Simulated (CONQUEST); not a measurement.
## A series of single points on KNbO$_{3}$

System: KNbO$_{3}$ (P4mm, 5 atoms in the cell).
Method: Kohn-Sham DFT of a periodic cell, PBE, PseudoDojo NC PBE, no spin polarisation (CONQUEST 1.3).

The 7 runs differ only in the geometry, by an even scaling of the cell at fixed fractional positions. The structure derives from an entry of the Crystallography Open Database.

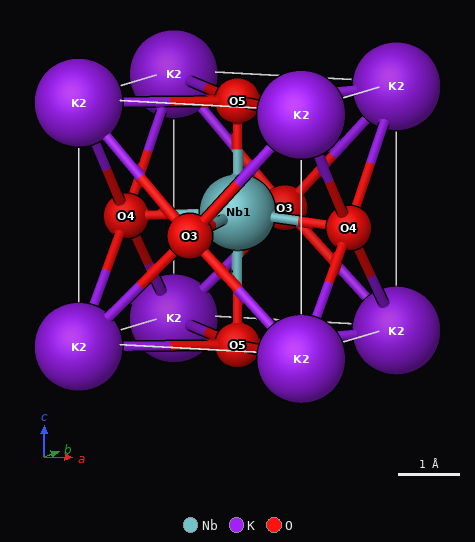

Figure 1. The structure of run 4 (ball-and-stick view of the cell of the calculation, seen slightly off an axis; atoms are numbered from 1 in the order of the input).

### Input of run 4
```
IO.Title KNbO3
IO.Coordinates coords.dat
IO.FractionalAtomicCoords T
IO.Iprint 2
IO.Iprint_init 1
General.NumberOfSpecies 3
General.PseudopotentialType hamann
AtomMove.TypeOfRun static
AtomMove.FullStress T
Grid.PointsAlongX 48
Grid.PointsAlongY 48
Grid.PointsAlongZ 48
DM.SolutionMethod diagon
Diag.MPMesh T
Diag.GammaCentred T
Diag.MPMeshX 7
Diag.MPMeshY 7
Diag.MPMeshZ 7
Diag.kT 0.00183747
minE.SCTolerance 1e-6
SC.MaxIters 100
IO.AtomChargeOutput T
%block ChemicalSpeciesLabel
1 92.910 Nb
2 39.100 K
3 16.000 O
%endblock
```

Command:
```bash
OMP_NUM_THREADS=1 Conquest
```

Lattice vectors (Å) and fractional positions of run 4:
```
   3.996000    0.000000    0.000000
   0.000000    3.996000    0.000000
   0.000000    0.000000    4.063000
Nb  0.500000  0.500000  0.500000
K   0.000000  0.000000  0.982000
O   0.500000  0.000000  0.460000
O   0.000000  0.500000  0.460000
O   0.500000  0.500000  0.956000
```

Run 2 has the same physical settings and fractional positions; its lattice vectors (Å) are:
```
   3.941993    0.000000    0.000000
   0.000000    3.941993    0.000000
   0.000000    0.000000    4.008088
```

### Results, with one run withheld

| run | volume per atom (Å³) | free energy per atom, from the lowest run given (meV) | pressure (GPa) | gap on the mesh (eV) |
| --- | --- | --- | --- | --- |
| 1 | 12.197 | 100.48 | 24.25 | 0.60 |
| 2 | 12.457 | ? | ? | ? |
| 3 | 12.716 | 38.28 | 14.19 | 0.55 |
| 4 | 12.976 | 19.48 | 9.35 | 0.53 |
| 5 | 13.235 | 7.29 | 5.83 | 0.50 |
| 6 | 13.495 | 0.55 | 2.29 | 0.48 |
| 7 | 13.754 | 0.00 | −1.30 | 0.46 |

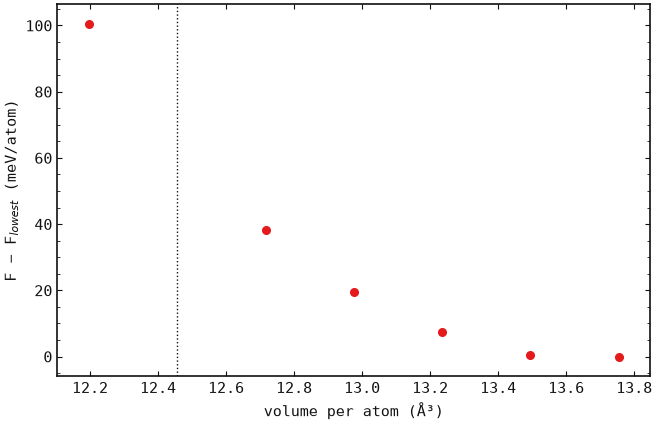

Figure 2. Free energy per atom of the runs given; the dotted line marks run 2.

Estimate the energy of run 2 from the others.

A cubic polynomial in V^(−2/3) (the Birch–Murnaghan form), fitted to the 6 runs given, misses them by at most 0.29 meV per atom. With x = V^(−2/3) − 0.18045 Å⁻², it reads F = 15.431 + 5734.3 x + 5.3218e+05 x² + 1.9812e+06 x³ (meV per atom). At run 2 it gives 65.06 meV per atom, and the run itself gives 65.46. The slope of the fit gives a pressure −dF/dV of 19.03 GPa there, and the run prints 19.20 GPa. The two needn't agree exactly: the fit is approximate, and the printed stress carries an error of its own. The fit has its minimum at 13.673 Å³ per atom, where V d²F/dV² gives 159 GPa. Cell shape and fractional positions are held, so this is the stiffness under even scaling; the relaxed bulk modulus wasn't computed. The gap on the mesh goes, without turning, from 0.60 eV in run 1 to 0.46 eV in run 7; run 2 has 0.58 eV. These are gaps of this functional on this mesh, which can miss the band edges; they aren't the measured gap.

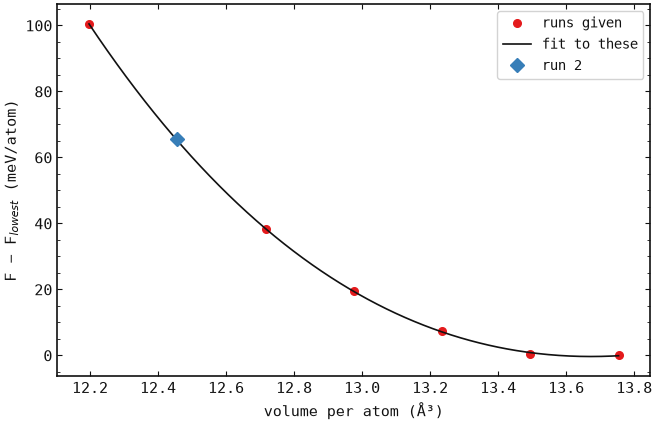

Figure 3. The fit and the withheld run.

### Some lines of the output (run 2)
```
[...]
          DFT Total Energy                 :      -141.953118620504199 Ha
          Free Energy (E-TS)               :      -141.953507381047814 Ha
          DFT Total Energy                 :      -141.952763961463575 Ha
          Free Energy (E-TS)               :      -141.953345064288584 Ha
          DFT Total Energy                 :      -141.953292776634100 Ha
          Free Energy (E-TS)               :      -141.953332046665281 Ha
          DFT Total Energy                 :      -141.953326253392305 Ha
          Free Energy (E-TS)               :      -141.953332601871409 Ha
          DFT Total Energy                 :      -141.953327824382114 Ha
          Free Energy (E-TS)               :      -141.953332425233782 Ha
          DFT Total Energy                 :      -141.953327664855692 Ha
      | Free Energy as E-TS      =      -141.953332425233782 Ha
      |* DFT total energy        =      -141.953327664855692 Ha
    force: Average pressure:     19.20281986 GPa
```

Notes: Points of doubt noted for this run: small atomic basis. With a small basis of atomic orbitals these values can differ much from converged plane-wave results.

Time and hardware: 7 timed runs behind this (PBE equation of state) needed 47 to 70 s of wall time each (median 58 s), on one thread of Intel Xeon 6975P-C (Granite Rapids). The hosts were shared, so the times are rough.
